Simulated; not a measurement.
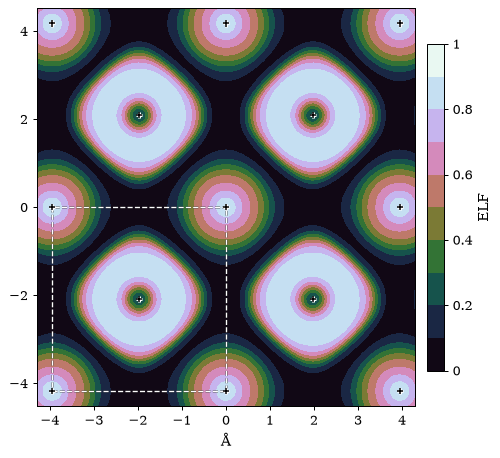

The ELF on a plane through atoms (crosses mark nuclei in the plane).

Level of theory: DFT, HSE06, plane waves, PAW.

Candidates:
A. RbBr, a = 4.82 Å, b = 4.82 Å, c = 6.95 Å, α = 90.00°, β = 90.00°, γ = 90.00°. Space group I4/mmm; started from the rocksalt prototype, which need not be the ambient phase; changed on purpose from its base cell (epitaxial xy strain -1.5%).
B. AgCl, a = 3.95 Å, b = 11.77 Å, c = 4.18 Å, α = 90.00°, β = 90.00°, γ = 90.00°. Space group Cmcm; a cell that goes back to a database of computed crystals (as listed there, or changed since), not necessarily the ambient phase; started from the database structure prototype, which need not be the ambient phase; changed on purpose from its base cell (hydrostatic strain +5.9%); computed pressure about −3 GPa in this cell.
C. KI, a = 4.63 Å, b = 4.63 Å, c = 8.12 Å, α = 90.00°, β = 90.00°, γ = 120.00°. Space group P6₃/mmc; a cell that goes back to a database of computed crystals (as listed there, or changed since), not necessarily the ambient phase; started from the database structure prototype, which need not be the ambient phase; changed on purpose from its base cell (hydrostatic strain -5.5%); computed pressure about 3 GPa in this cell.

Q: Which system is this?

A: Candidate B: AgCl on the (010) plane of the conventional cell, which holds Ag and Cl. Ag–Cl (2.87 Å): the ELF peaks at about 0.85 in the valence shell of Cl, 0.8 Å from its nucleus, and drops to about 0.10 between the two atoms (no localised pair shows between them).

Time and hardware: 3 timed runs behind this (HSE06 single point; inputs of 2 to 4 atoms) took 11 s to 1.7 min of wall time each, on 4 threads of Arm Neoverse V2. Launch command: `dft run input.yaml --threads 4 --pin off --max-ram 4608MiB --backend cpu --events-out ev --progress --plain --runs-dir out`. The hosts were shared with other jobs. The program was a development build.
